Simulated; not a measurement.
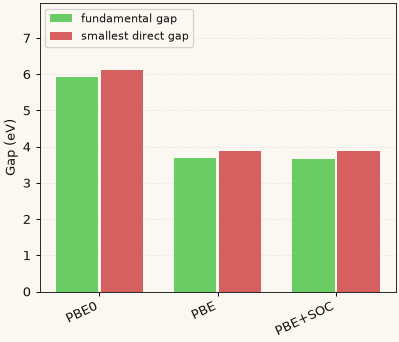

Gaps of ZnSeO₃, space group Pnma (No. 62), 20 atoms in the cell, at several levels of theory on one cell (plane waves and PAW; edges over the mesh and the special points).

**How does the gap depend on the level, and does its kind change?**

In rising order: PBE+SOC 3.67 eV, PBE 3.68 eV and PBE0 5.91 eV. It is indirect at every level.

Cost: 3 timed runs behind this (inputs of 20 atoms) took 20 s to 2.7 min of wall time each, on one NVIDIA H100 GPU, with 2 threads of AMD EPYC 7R13 (Zen 3). The hosts were shared, and the program was a development build.
